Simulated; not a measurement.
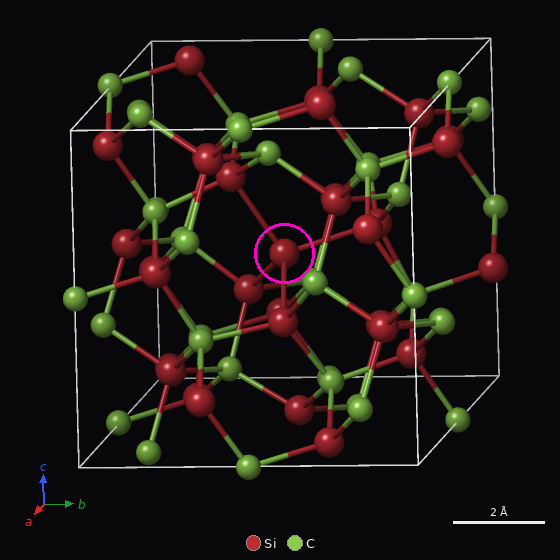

The image is a ball-and-stick drawing of a crystal, viewed slightly off an axis. The wireframe shows the supercell. The host is SiC, in a cell of 48 sites, and the cell carries a charge of +1. A ring marks the defect's site.

**Which defect is modelled here, and what are its neighbours?**

Silicon on a carbon site (an antisite). It is bonded to four Si in a tetrahedral arrangement at about 2.2 Å.

Calculation details: DFT PBE, scalar-relativistic, plane waves, PAW; a 420 eV plane-wave basis, a 2×2×2 k-point mesh, Gaussian smearing of 0.01 eV, collinear spins.

**Does the defect leave unpaired spin?**

Yes, a net moment of 1.0 μB per cell in this solution, though bands are partly filled on the k-mesh, so it needn't be a moment of the defect.

The atoms were relaxed in the host's cell with DFT PBE, scalar-relativistic, plane waves, PAW.

A run of the PBE relaxation behind this (48 atoms in its input) needed 82 s on 4 threads of Arm Neoverse V1, with a peak memory of 1.6 GiB. The machine was shared, so the time is rough. The program was a development build.
